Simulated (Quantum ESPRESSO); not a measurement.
**Ta: 7 runs along one coordinate**

System: Ta (1 atom in the cell).
Method: Kohn-Sham DFT of a periodic cell, r2SCAN, SG15 PBE 1.2, no spin polarisation (Quantum ESPRESSO 7.5).

The 7 runs differ only in the geometry, by an even scaling of the cell at fixed fractional positions. The structure derives from an entry of the Crystallography Open Database.

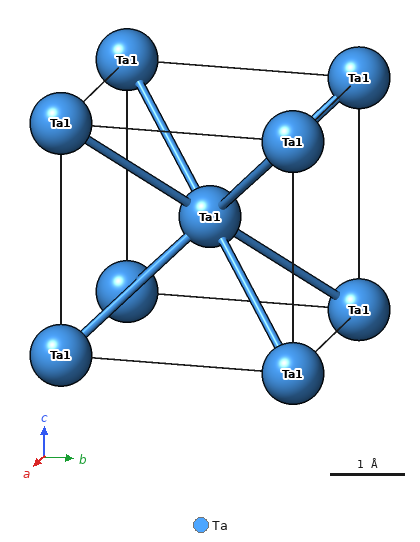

Figure 1. The structure of run 4 (ball-and-stick view of the cell 2 times as large as that of the calculation, set on its symmetry axes, seen slightly off an axis; atoms are numbered from 1 in the order of the input).

**Input of run 4**
```
&CONTROL
  calculation = 'scf'
  prefix = 'pwscf'
  outdir = './tmp'
  pseudo_dir = './pseudo'
  tstress = .true.
  disk_io = 'nowf'
/
&SYSTEM
  ibrav = 0
  nat = 1
  ntyp = 1
  ecutwfc = 75
  nbnd = 21
  input_dft = 'r2scan'
  occupations = 'smearing'
  smearing = 'fd'
  degauss = 0.00367493
  nosym = .true.
  nr1 = 32
  nr2 = 32
  nr3 = 32
/
&ELECTRONS
  conv_thr = 1d-08
  electron_maxstep = 120
  mixing_beta = 0.5
/
ATOMIC_SPECIES
Ta   180.9479 Ta_ONCV_PBE-1.2.upf
CELL_PARAMETERS angstrom
  -1.6512800000    1.6512800000    1.6512800000
   1.6512800000   -1.6512800000    1.6512800000
   1.6512800000    1.6512800000   -1.6512800000
ATOMIC_POSITIONS crystal
Ta     0.0000000000    0.0000000000    0.0000000000
K_POINTS automatic
8 8 8 0 0 0
```

Command:
```bash
OMP_NUM_THREADS=1 mpirun -n 4 pw.x -nk 4 -in pw.in > pw.out
```

Run 2 differs from it as follows:
```diff
-  -1.6512800000    1.6512800000    1.6512800000
-   1.6512800000   -1.6512800000    1.6512800000
-   1.6512800000    1.6512800000   -1.6512800000
+  -1.6289626696    1.6289626696    1.6289626696
+   1.6289626696   -1.6289626696    1.6289626696
+   1.6289626696    1.6289626696   -1.6289626696
```

**Results, with one run withheld**

| run | volume per atom (Å³) | free energy per atom, from the lowest run given (meV) | pressure (GPa) |
| --- | --- | --- | --- |
| 1 | 16.930 | 0.00 | 0.81 |
| 2 | 17.290 | ? | ? |
| 3 | 17.650 | 16.87 | −8.03 |
| 4 | 18.010 | 39.04 | −11.70 |
| 5 | 18.371 | 68.95 | −14.92 |
| 6 | 18.731 | 105.67 | −17.75 |
| 7 | 19.091 | 148.36 | −20.24 |

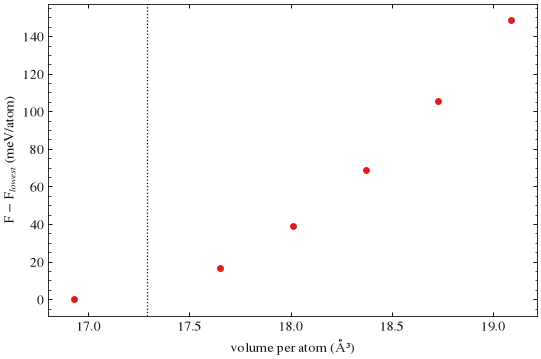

Figure 2. Free energy per atom of the runs given; the dotted line marks run 2.

Estimate the energy of run 2 from the others.

A cubic polynomial in V^(−2/3) (the Birch–Murnaghan form), fitted to the 6 runs given, misses them by at most 0.02 meV per atom. With x = V^(−2/3) − 0.14502 Å⁻², it reads F = 46.381 − 14678 x + 1.1356e+06 x² + 3.436e+06 x³ (meV per atom). At run 2 it gives 3.49 meV per atom, and the run itself gives 3.47. The slope of the fit gives a pressure −dF/dV of −3.85 GPa there, and the run prints −3.88 GPa. The fit has its minimum at 16.991 Å³ per atom, where V d²F/dV² gives 230 GPa: the bulk modulus at this level, since symmetry fixes the shape and the positions.

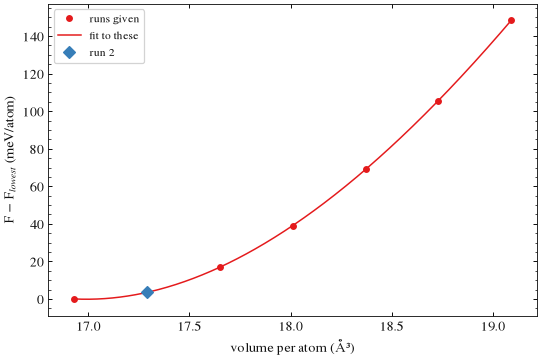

Figure 3. The fit and the withheld run.

**Some lines of the output (run 2)**
```
[...]
     number of k points=   260  Fermi-Dirac smearing, width (Ry)=  0.0037
     total energy              =    -495.17069049 Ry
     total energy              =    -495.39421154 Ry
     total energy              =    -495.40514130 Ry
     total energy              =    -495.40578167 Ry
     total energy              =    -495.40580781 Ry
     total energy              =    -495.40581078 Ry
     total energy              =    -495.40581105 Ry
     total energy              =    -495.40581110 Ry
     the Fermi energy is    30.5231 ev
!    total energy              =    -495.40581110 Ry
     The total energy is F=E-TS. E is the sum of the following terms:
     Computing stress (Cartesian axis) and pressure
          total   stress  (Ry/bohr**3)                   (kbar)     P=      -38.84
```

Notes: Further notes kept with the run: potentials made for another functional. Points of doubt noted for this run: coarse mesh; potentials made for another functional. Spin–orbit coupling is left out, which matters for Ta.

Timing: 7 timed runs behind this (r2SCAN single point) took 60 to 68 s of wall time each (median 66 s), on 4 MPI ranks of Arm Neoverse V1. The hosts were shared, so the times are rough.
